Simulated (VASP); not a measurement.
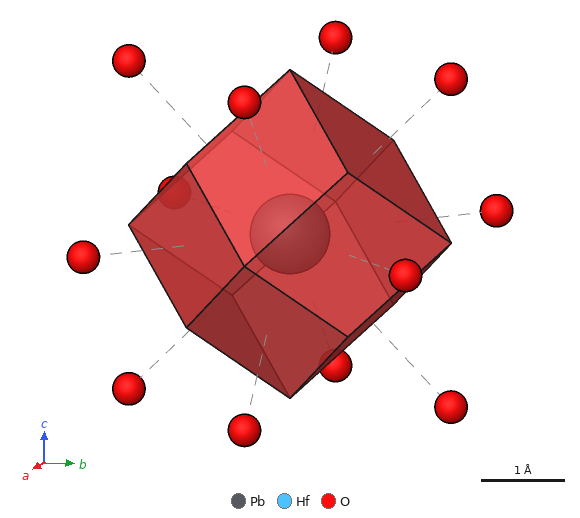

Voronoi–Dirichlet polyhedron, computed geometrically; every face belongs to one neighbour and no atomic radii are used. Central atom: Pb (1a) in HfPbO₃; faces take the colour of the neighbour behind them. Source: the end point of a relaxation with VASP Kohn-Sham DFT of a periodic cell, LDA, VASP PAW LDA potentials, recommended in VASP 6.6.1.

HfPbO3, space group Pm-3m (No. 221), a = 4.074 Å, b = 4.074 Å, c = 4.074 Å, α = 90.00°, β = 90.00°, γ = 90.00°

| site | Wyckoff | x | y | z |
| --- | --- | --- | --- | --- |
| Pb | 1a | 0.0000 | 0.0000 | 0.0000 |
| Hf | 1b | 0.5000 | 0.5000 | 0.5000 |
| O | 3c | 0.5000 | 0.5000 | 0.0000 |

Question: What is the volume of this Voronoi cell?

Answer: 16.9 Å³, against a mean of 13.5 Å³ per atom in this structure.

Question: Give the Voronoi index ⟨n3,n4,n5,n6,…⟩ (numbers of faces with 3, 4, 5, 6 … edges).

Answer: 12 faces, index ⟨0,12,0,0⟩: a rhombic dodecahedron, as in the face-centred cubic structure.

Run time: the LDA cell relaxation behind this (5 atoms in its input) needed 54 s of wall time on 2 MPI ranks of Intel Xeon Platinum 8488C (Sapphire Rapids). The command was `mpirun -np 2 vasp_std > vasp.out`. The host was shared, so the time is rough.
